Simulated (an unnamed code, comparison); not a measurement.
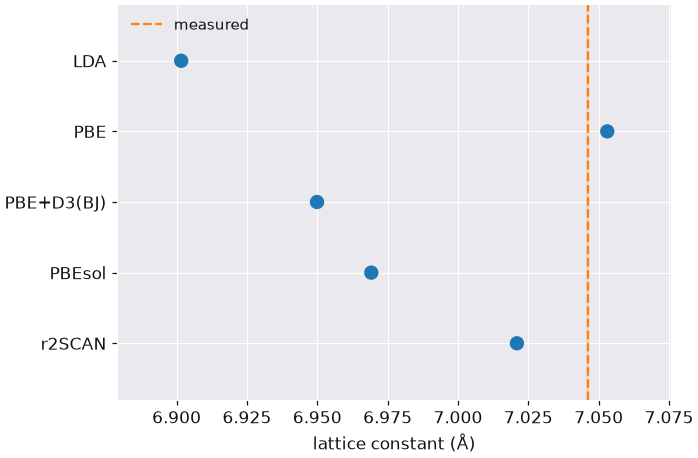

The plot gives the computed lattice constant a (P-62m, standard setting) by several levels of theory beside the measured value for YCuAl (hexagonal ZrNiAl type), space group P-62m (No. 189).

How it was computed, with the unnamed code: density functional and related methods for the ideal system with static nuclei, beside a published experiment.

- measurement temperature: 300 K

The measurement: powder XRD, Rietveld; arc-melted nonmagnetic reference.

Settings: LDA: 420 eV, k mesh 6×6×10, own relaxed cell; PBE: 420 eV, k mesh 6×6×10, own relaxed cell; PBE+D3(BJ): 420 eV, k mesh 6×6×10, own relaxed cell; PBEsol: 420 eV, k mesh 6×6×10, own relaxed cell; r2SCAN: 500 eV, k mesh 6×6×10, own relaxed cell.

Question: What is the measured value?

Answer: The measured value is 7.0461 ± 0.0005 Å.

Question: Which level comes nearest, and how far is each from the measurement?

Answer: Nearest: PBE. From nearest to farthest: PBE 7.053 (+0.1 %); r2SCAN 7.021 (−0.4 %); PBEsol 6.969 (−1.1 %); PBE+D3(BJ) 6.950 (−1.4 %); LDA 6.902 (−2.1 %) (values in Å).

Keep in mind: about the measurement and the calculation: same lattice constant in the same hexagonal setting; measured at 300 K, computed for static nuclei; runs made as convergence tests (coarser mesh, lower cutoff, thinner slab) are left out here.

Notes kept with the whole set of runs made for this paper; some concern runs or levels that aren't shown here:
- The levels marked 'coarse k mesh' or 'cutoff lowered' are unconverged on purpose, to show what the saving costs.
- The levels differ in their occupations: smearing of 0.15 eV for PBE, coarse k mesh; smearing of 0.1 eV for LDA, PBE, PBE+D3(BJ), PBEsol, r2SCAN.

The computed values:

| source | lattice constant (Å) |
| --- | --- |
| LDA | 6.902 |
| PBE | 7.053 |
| PBE+D3(BJ) | 6.950 |
| PBEsol | 6.969 |
| r2SCAN | 7.021 |
| measured | 7.046 |

Wall times with 9 atoms in the input, where recorded: PBE single point (2 runs), 3.5 to 4.3 s each on 1 to 4 threads; PBE cell relaxation (3 runs), 22 s to 2.2 min each on 1 to 4 threads; PBE+D3(BJ) cell relaxation, 94 s on 4 threads; LDA cell relaxation, 2.1 min on 4 threads; PBEsol cell relaxation, 2.1 min on 4 threads; r2SCAN cell relaxation, 3.5 min on 4 threads. They ran on AMD EPYC 7R43 (Zen 3) or Intel Xeon 6975P-C (Granite Rapids). The times give a sense of scale, and aren't a controlled comparison. The hosts were shared with other jobs. The unnamed code was a development build.
